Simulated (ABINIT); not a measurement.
Optical-spectrum calculation of Br (part 1 of 2)

System: Br (I4/mmm, 1 atom in the cell).
Method: Kohn-Sham DFT of a periodic cell, LDA, HGH LDA, no spin polarisation (ABINIT 10.8.3).

The structure derives from a Materials Project entry.

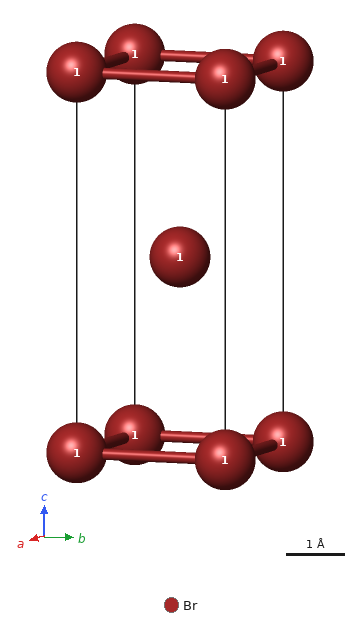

Figure 1. The structure as given in the input (ball-and-stick view of the cell 2 times as large as that of the calculation, set on its symmetry axes, seen slightly off an axis; atoms are numbered from 1 in the order of the input). An atom can appear more than once, as a periodic image.

Input file
```
# Datasets
ndtset 3

# Pseudopotentials
pp_dirpath "./"
pseudos "Br.hgh"

# Structure
acell 3.8902765465 3.8902765465 3.8902765465 Angstrom
rprim
    -0.3583198452     0.3583198452     0.8620984729
     0.3583198452    -0.3583198452     0.8620984729
     0.3583198452     0.3583198452    -0.8620984729
ntypat 1
znucl 35
natom 1
typat 1
chkprim 0
chksymtnons 0
tolsym 1.0e-6
xred
            0.0            0.0            0.0

# Plane-wave basis
ecut 32.0
ecutsm 0.5

# k points
ngkpt 14 14 14
nshiftk 1
shiftk 0.0 0.0 0.0
istwfk *1

# Exchange and correlation
ixc 7

# Bands and occupations
occopt 3
tsmear 0.05 eV

# SCF cycle
nstep 80

# Output
iomode 3
prteig 0
prtebands 0

# Dataset 1: ground state
nband1 8
tolvrs1 1.0e-12
prtden1 1
prtwf1 0
kptopt1 1

# Dataset 2: empty bands at fixed density
iscf2 -3
getden2 1
nband2 20
nbdbuf2 4
tolwfr2 1.0e-12
nstep2 120
prtden2 0
kptopt2 1

# Dataset 3: wave functions and velocity matrix elements in the full zone
optdriver3 8
wfk_task3 "wfk_optics_fullbz"
getwfk3 2
nband3 16
kptopt3 1
prtevk3 1
inclvkb3 2
```

File optic.abi
```
&FILES
 ddkfile_1 = 'runo_DS3_1_EVK.nc',
 ddkfile_2 = 'runo_DS3_2_EVK.nc',
 ddkfile_3 = 'runo_DS3_3_EVK.nc',
 wfkfile = 'runo_DS3_WFK.nc'
/
&PARAMETERS
 broadening = 0.001837,
 domega = 0.002,
 maxomega = 0.8,
 scissor = 0.000000,
 tolerance = 0.002
/
&COMPUTATIONS
 num_lin_comp = 2,
 lin_comp = 11,33,
 num_nonlin_comp = 0
/
```

Run as:
```bash
abinit run.abi > log 2>&1
optic optic.abi > optic.log 2>&1
```

Log
```
.Version 10.8.3 of ABINIT
 DATASET    1 : space group I4/m m m (#139); Bravais tI (body-center tetrag.)
================================================================================
 Values of the parameters that define the memory need for DATASET  1.
     intxc =       0    ionmov =       0      iscf =       7    lmnmax =       6
     lnmax =       6     mgfft =      40  mpssoang =       3    mqgrid =    3001
     natom =       1  nloc_mem =       1    nspden =       1   nspinor =       1
    nsppol =       1      nsym =      16    n1xccc =       0    ntypat =       1
    occopt =       3   xclevel =       1
       mpw =        1546          nfft =       64000          nkpt =         244
================================================================================
================================================================================

 DATASET    2 : space group I4/m m m (#139); Bravais tI (body-center tetrag.)
================================================================================
 Values of the parameters that define the memory need for DATASET  2.
     intxc =       0    ionmov =       0      iscf =      -3    lmnmax =       6
     lnmax =       6     mgfft =      40  mpssoang =       3    mqgrid =    3001
     natom =       1  nloc_mem =       1    nspden =       1   nspinor =       1
    nsppol =       1      nsym =      16    n1xccc =       0    ntypat =       1
    occopt =       3   xclevel =       1
       mpw =        1546          nfft =       64000          nkpt =         244
================================================================================
================================================================================

 DATASET    3 : space group I4/m m m (#139); Bravais tI (body-center tetrag.)
================================================================================
 Values of the parameters that define the memory need for DATASET  3.
     intxc =       0    ionmov =       0      iscf =       7    lmnmax =       6
     lnmax =       6     mgfft =      40  mpssoang =       3    mqgrid =    3001
     natom =       1  nloc_mem =       1    nspden =       1   nspinor =       1
    nsppol =       1      nsym =      16    n1xccc =       0    ntypat =       1
    occopt =       3   xclevel =       1
       mpw =        1546          nfft =       64000          nkpt =         244
================================================================================
================================================================================

--------------------------------------------------------------------------------
------------- Echo of variables that govern the present computation ------------
--------------------------------------------------------------------------------
 -outvars: echo values of preprocessed input variables --------
            acell      7.3515572269E+00  7.3515572269E+00  7.3515572269E+00 Bohr
              amu      7.99040000E+01
          chkprim           0
      chksymtnons           0
             ecut      3.20000000E+01 Hartree
           ecutsm      5.00000000E-01 Hartree
           getden1          0
           getden2          1
           getden3          0
           getwfk1          0
           getwfk2          0
           getwfk3          2
             iscf1          7
             iscf2         -3
             iscf3          7
                       outvar_i_n : Printing only first  50 k-points.
              ixc           7
           jdtset        1    2    3
                       outvar_i_n : Printing only first  50 k-points.
         kptrlatt       14    0    0      0   14    0      0    0   14
          kptrlen      7.37578477E+01
            natom           1
            nband1          8
            nband2         20
            nband3         16
           nbdbuf1          0
           nbdbuf2          4
           nbdbuf3          0
           ndtset           3
            ngfft          40      40      40
             nkpt         244
            nstep1         80
            nstep2        120
            nstep3         80
             nsym          16
           ntypat           1
                       prtocc : prtvol=0, do not print more k-points.
                       prtocc : prtvol=0, do not print more k-points.
                       prtocc : prtvol=0, do not print more k-points.
           occopt           3
        optdriver1          0
        optdriver2          0
        optdriver3          8
           prtden1          1
           prtden2          0
           prtden3          1
        prtebands           0
           prteig           0
           prtevk1          0
           prtevk2          0
           prtevk3          1
            prtwf1          0
            prtwf2          1
            prtwf3          1
            rprim     -3.5831984520E-01  3.5831984520E-01  8.6209847290E-01
                       3.5831984520E-01 -3.5831984520E-01  8.6209847290E-01
                       3.5831984520E-01  3.5831984520E-01 -8.6209847290E-01
          spgroup         139
           tolsym      1.00000000E-06
           tolvrs1     1.00000000E-12
           tolvrs2     0.00000000E+00
           tolvrs3     0.00000000E+00
           tolwfr1     0.00000000E+00
           tolwfr2     1.00000000E-12
           tolwfr3     0.00000000E+00
           tsmear      1.83746611E-03 Hartree
            typat      1
         wfk_task1          0
         wfk_task2          0
         wfk_task3          7
                       outvars : Printing only first  50 k-points.
            znucl       35.00000

================================================================================

 chkinp: Checking input parameters for consistency, jdtset=   1.

 chkinp: Checking input parameters for consistency, jdtset=   2.

 chkinp: Checking input parameters for consistency, jdtset=   3.

================================================================================
== DATASET  1 ==================================================================

--- !DatasetInfo
iteration_state: {dtset: 1, }
dimensions: {natom: 1, nkpt: 244, mband: 8, nsppol: 1, nspinor: 1, nspden: 1, mpw: 1546, }
cutoff_energies: {ecut:  32.0, pawecutdg:  -1.0, }
electrons: {nelect:   7.00000000E+00, charge:   0.00000000E+00, occopt:   3.00000000E+00, tsmear:   1.83746611E-03, }
meta: {optdriver: 0, ionmov: 0, optcell: 0, iscf: 7, paral_kgb: 0, }
...

 Exchange-correlation functional for the present dataset will be:
  LDA: Perdew-Wang 92 LSD fit to Ceperley-Alder data - ixc=7
  J.P.Perdew and Y.Wang, PRB 45, 13244 (1992)

 Real(R)+Recip(G) space primitive vectors, cartesian coordinates (Bohr,Bohr^-1):
 R(1)= -2.6342088  2.6342088  6.3377663  G(1)=  0.0000000  0.1898103  0.0788921
 R(2)=  2.6342088 -2.6342088  6.3377663  G(2)=  0.1898103  0.0000000  0.0788921
 R(3)=  2.6342088  2.6342088 -6.3377663  G(3)=  0.1898103  0.1898103  0.0000000
 Unit cell volume ucvol=  1.7591247E+02 bohr^3
 Angles (23,13,12)=  1.38005904E+02  1.38005904E+02  6.08939557E+01 degrees

 getcut: wavevector=  0.0000  0.0000  0.0000  ngfft=  40  40  40
         ecut(hartree)=     32.000   => boxcut(ratio)=   2.13694

--- Pseudopotential description ------------------------------------------------
- pspini: atom type   1  psp file is ./Br.hgh
  35.00000   7.00000     10605                znucl, zion, pspdat
    3    1    2    0      2001   0.00000      pspcod,pspxc,lmax,lloc,mmax,r2well

 pspatm : COMMENT -
  the projectors are not normalized,
  so that the KB energies are not consistent with
  definition in PRB44, 8503 (1991).
  However, this does not influence the results obtained hereafter.

   7.69690200E+01                                ecore*ucvol(ha*bohr**3)
--------------------------------------------------------------------------------

================================================================================

--- !BeginCycle
iteration_state: {dtset: 1, }
solver: {iscf: 7, nstep: 80, nline: 4, wfoptalg: 0, }
tolerances: {tolvrs: 1.00E-12, }
...

     iter   Etot(hartree)      deltaE(h)  residm     vres2
 ETOT  1  -13.453474051826    -1.345E+01 4.448E-02 2.604E+02
 ETOT  2  -13.475633202857    -2.216E-02 3.438E-03 5.555E+00
 ETOT  3  -13.475806277806    -1.731E-04 9.151E-04 3.548E-01
 ETOT  4  -13.475817921216    -1.164E-05 6.699E-04 3.260E-03
 ETOT  5  -13.475818027581    -1.064E-07 1.567E-04 8.556E-05
 ETOT  6  -13.475818030437    -2.856E-09 2.026E-04 3.470E-07
 ETOT  7  -13.475818030455    -1.812E-11 8.840E-05 8.454E-09
 ETOT  8  -13.475818030456    -1.670E-13 2.015E-04 2.759E-11
 ETOT  9  -13.475818030456     7.105E-15 4.988E-05 2.113E-14

 At SCF step    9       vres2   =  2.11E-14 < tolvrs=  1.00E-12 =>converged.

 Cartesian components of stress tensor (hartree/bohr^3)
  sigma(1 1)=  8.66612704E-06  sigma(3 2)=  0.00000000E+00
  sigma(2 2)=  8.66612704E-06  sigma(3 1)=  0.00000000E+00
  sigma(3 3)= -9.12352693E-06  sigma(2 1)=  0.00000000E+00
```

Run time: the ABINIT run behind this needed 4.6 min of wall time on one thread of Arm Neoverse V1. The host was shared, so the time is rough.
